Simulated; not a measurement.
System: AlB2-type CrB2, space group P6/mmm (No. 191), 3 atoms in the cell.

```
Cr B
1.0
     2.97000    0.00000    0.00000
    -1.48500    2.57210    0.00000
     0.00000    0.00000    3.07000
Cr B
1 2
Direct
  0.00000 0.00000 0.00000
  0.66667 0.33333 0.50000
  0.33333 0.66667 0.50000
```

Method: PBE, built-in PAW, collinear spin, ferromagnetic start, no spin-orbit coupling, 10×10×9 k mesh in the self-consistent step, 420 eV cutoff, Fermi-Dirac smearing of 0.05 eV.

Predict the main features of the density of states.

It is a metal. The density of states at the Fermi level is about 2.1 per eV and cell (mean within 0.25 eV), or 0.68 per atom. At the Fermi level spin up gives about 1.4 and spin down about 0.64 states per eV, a polarisation (up − down)/(up + down) of about 0.4. The two spin channels differ: the cell has a net moment of 1.2 μB, with spin up in the majority.

The density of states comes from the program's own step for it, whose mesh and broadening can differ from those of the self-consistent step. The run ends ferromagnetic, with 1.24 μB a cell. The magnetic state is the one that this start led to; another may lie lower. The cell is at −4 GPa in this functional.

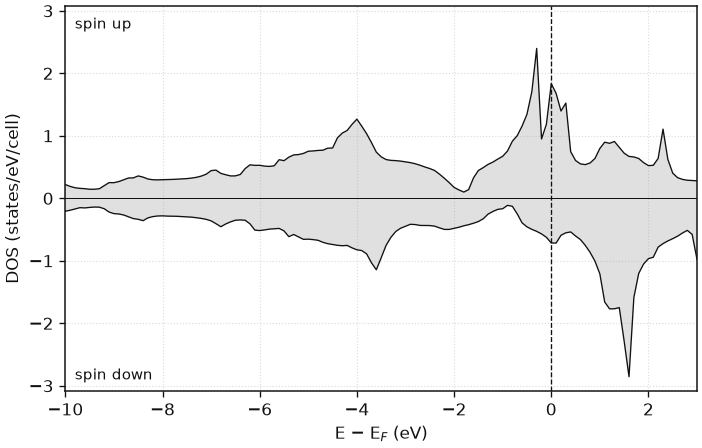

Density of states. Energies are counted from the Fermi level. Spin-down states are drawn negative.

Run time: the run behind this (3 atoms in its input) took 5.7 s of wall time on 2 threads of Intel Xeon at 2.7 GHz, with a peak memory of 0.36 GiB. Launch command: `dft run input.yaml --threads 2 --pin off --max-ram 5632MiB --backend cpu --events-out ev --progress --plain --runs-dir out`. The host was shared with other jobs. The program was a development build.
